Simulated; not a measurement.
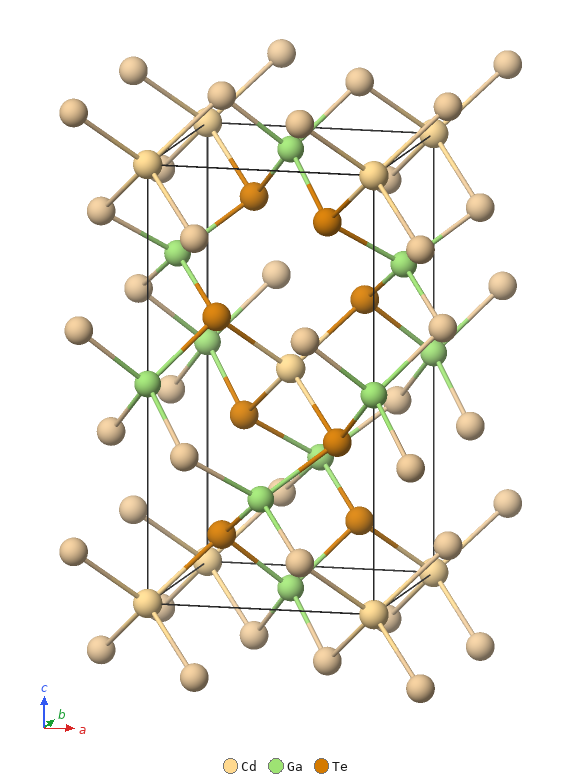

We look at a ball-and-stick model of the crystal slightly off an axis. The wireframe shows the conventional unit cell. Bonds that leave the box are completed with the atoms at their other ends, in fainter colours.

CdGa₂Te₄, space group I-4 (No. 82), a = 6.220 Å, b = 6.220 Å, c = 11.876 Å, α = 90.00°, β = 90.00°, γ = 90.00°. The cell started as a structure listed in the Materials Project. Earlier steps of the study may have refined or changed the cell and positions. It was the input of a calculation with the program.

This one geometry was computed with an electronic-structure code (DFT, plane waves, PAW) at six levels of theory: r2SCAN, PBE0, PBE with spin-orbit coupling, PBE, LDA and dielectric-dependent PBE0 (fraction 1/eps_inf of PBE). It was relaxed beforehand with r2SCAN.

### Which level gives the highest pressure at this volume, and what does that say about its equilibrium volume?

Highest: PBE with spin-orbit coupling (1.4 GPa) and PBE (1.3 GPa), which points to the largest equilibrium volume. Lowest, with the smallest volume: LDA (-2.3 GPa). Levels within 0.5 GPa of each other can't be told apart.

### How does the band gap change with the level of theory?

PBE with spin-orbit coupling: a gap of 0.88 eV, direct; LDA: a gap of 0.97 eV, direct; PBE: a gap of 1.16 eV, direct; r2SCAN: a gap of 1.60 eV, direct; dielectric-dependent PBE0 (fraction 1/eps_inf of PBE): a gap of 1.71 eV, direct; PBE0: a gap of 2.55 eV, direct.

### Collect the results in a table.

| level | cutoff (eV) | k-mesh of the run's cell | gap (eV) | pressure (GPa) |
| --- | --- | --- | --- | --- |
| r2SCAN | 500 | 6×6×6 | 1.60 | 0.0 |
| PBE0 | 420 | 4×4×4 | 2.55 | -0.1 |
| PBE with spin-orbit coupling | 420 | 6×6×6 | 0.88 | 1.4 |
| PBE | 420 | 6×6×6 | 1.16 | 1.3 |
| LDA | 420 | 6×6×6 | 0.97 | -2.3 |
| dielectric-dependent PBE0 (fraction 1/eps_inf of PBE) | 420 | 4×4×4 | 1.71 | 0.7 |

Gaps are taken on the k-mesh, the band path or extra points of each run.

Time and hardware: 6 timed runs behind this (inputs of 7 atoms) took 8.2 s to 5.9 min of wall time each (median 48 s), on 2 threads of AMD EPYC 7R13 (Zen 3), plus one NVIDIA H100 GPU for 3 of the runs. Of these: LDA single point, 26 s on 2 threads; PBE band structure, 45 s on 2 threads; r2SCAN single point, 51 s on 2 threads; PBE0 single point, 1.7 min on one NVIDIA H100 GPU, with 2 threads. The times give a sense of scale, and aren't a controlled comparison. The hosts were shared with other jobs. The program was a development build.
